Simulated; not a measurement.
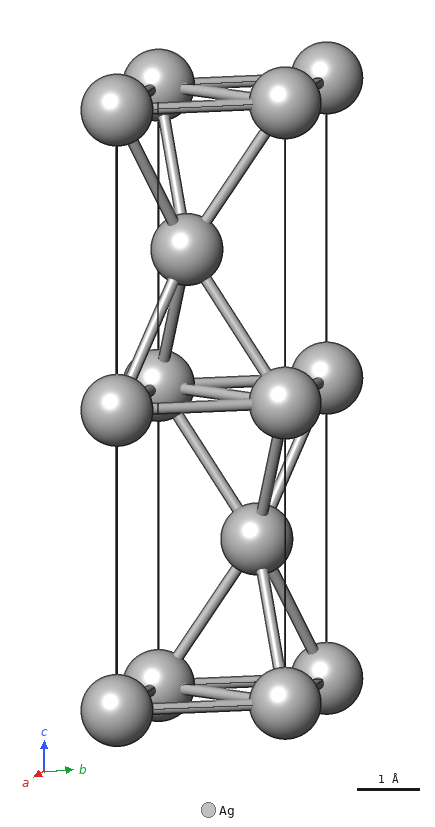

Figure: ball-and-stick view slightly off an axis. Thin lines show the conventional unit cell, with boundary atoms drawn in all their periodic places.

Edges and angles: a = 2.862 Å, b = 2.862 Å, c = 9.918 Å, α = 90.00°, β = 90.00°, γ = 120.00°.

What is the cell content?

Answer. 4 (silver), counting shared atoms by their share.

Identify the space group.

Answer. P6_3/mmc (No. 194), with Ag on 2c and Ag on 2a.

Structure type?

Answer. Double hexagonal close-packed (α-La type).

Is the bonded network molecular, chain-like, layered or three-dimensional?

Answer. The bonds build a three-dimensional framework.

The picture shows a structure as deposited in the Crystallography Open Database, scaled to 97.5 % of the listed volume; the geometry isn't optimised. It was the input of a calculation with the program.

The run behind this (4 atoms in its input) took 45 s of wall time on one thread (processor not recorded). The program was a development build.
